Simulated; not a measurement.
System: InGaP₂.

Input

```
crystal:
  lattice:
    - [0.0, 2.3088236611, -6.5618686747]
    - [-3.9989998868, 0.0, 0.0]
    - [-1.9994999434, 10.8514712073, -1.3123737349]
  atoms:
    - { symbol: In, position: [0.4731004398, 0.8330957915, 0.1238084171] }
    - { symbol: In, position: [0.4064337731, 0.1664291248, 0.4571417504] }
    - { symbol: In, position: [0.3397671065, 0.4997624581, 0.7904750837] }
    - { symbol: Ga, position: [0.8417996256, 0.9999786836, 0.7900426329] }
    - { symbol: Ga, position: [0.975132959, 0.3333120169, 0.1233759662] }
    - { symbol: Ga, position: [0.9084662923, 0.6666453502, 0.4567092995] }
    - { symbol: P, position: [0.4679954941, 0.9602122866, 0.8695754268] }
    - { symbol: P, position: [0.6013288275, 0.29354562, 0.2029087601] }
    - { symbol: P, position: [0.5346621608, 0.6268789533, 0.5362420934] }
    - { symbol: P, position: [0.0684409071, 0.790046905, 0.20990619] }
    - { symbol: P, position: [0.0017742404, 0.1233802384, 0.5432395233] }
    - { symbol: P, position: [-0.0648924262, 0.4567135717, 0.8765728566] }
basis:
  ecutwfc: 420
kpoints:
  mp_grid: { grid: [4, 7, 3] }
hamiltonian:
  xc: pbesol
scf:
  occupations: { method: gaussian, width: 0.05 }
output:
  forces: true
  stress: true
  eigenvalues: true
  write_density: true
  write_potential: true
  elf: true
  volumetric_format: npy
```

Run with:

```sh
dft run input.yaml --threads 2 --pin off --max-ram 5120MiB --backend cpu --events-out ev --progress --plain --runs-dir out
```

Below, planes, directions and counts refer to the conventional cell (a = 20.05 Å, b = 4.00 Å, c = 6.96 Å, α = 90.00°, β = 102.19°, γ = 90.00°).

Space group Cm; a cell that goes back to a database of computed crystals (as listed there, or changed since), not necessarily the ambient phase; not relaxed (largest force 1.4 eV/Å).

Method: DFT PBEsol, scalar-relativistic, plane waves, PAW.

Question: Predict the valence pseudo-density and electron localisation function between the atoms.

Answer: Ga–P (2.35 Å): ρ is about 0.54 e/Å³ halfway; the ELF peaks at about 0.90 in the valence shell of P, 0.9 Å from its nucleus, and is about 0.75 at the midpoint.
In–P (2.49 Å): ρ at the midpoint is about 0.49 e/Å³; the ELF peaks at about 0.90 in the valence shell of P, 0.8 Å from its nucleus, and is about 0.55 at the midpoint.
Ga–P (2.42 Å): the density is about 0.49 e/Å³ at the midpoint; the ELF peaks at about 0.90 in the valence shell of P, 0.9 Å from its nucleus, and is about 0.75 at the midpoint.
In–P (2.54 Å): ρ at the midpoint is about 0.46 e/Å³; the ELF peaks at about 0.90 in the valence shell of P, 0.8 Å from its nucleus, and is about 0.55 at the midpoint.

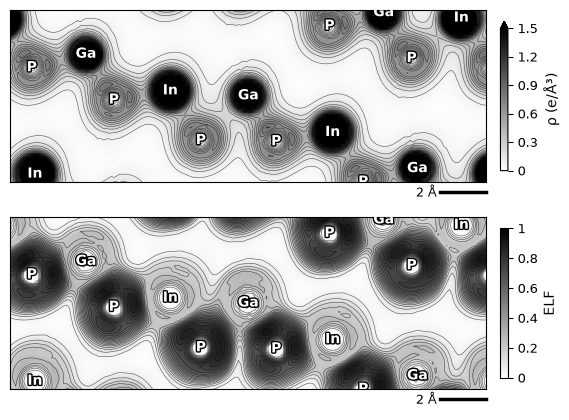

Computed valence pseudo-density and electron localisation function on the (010) plane of the conventional cell, in this order. 

In a PAW calculation such maps are meaningful between the atoms, not at the nuclei.

Timing: the PBEsol single point behind this (12 atoms in its input) took 68 s of wall time on 2 threads of Arm Neoverse V1, with a peak memory of 0.85 GiB. The host was shared, so the time is rough. The program was a development build.
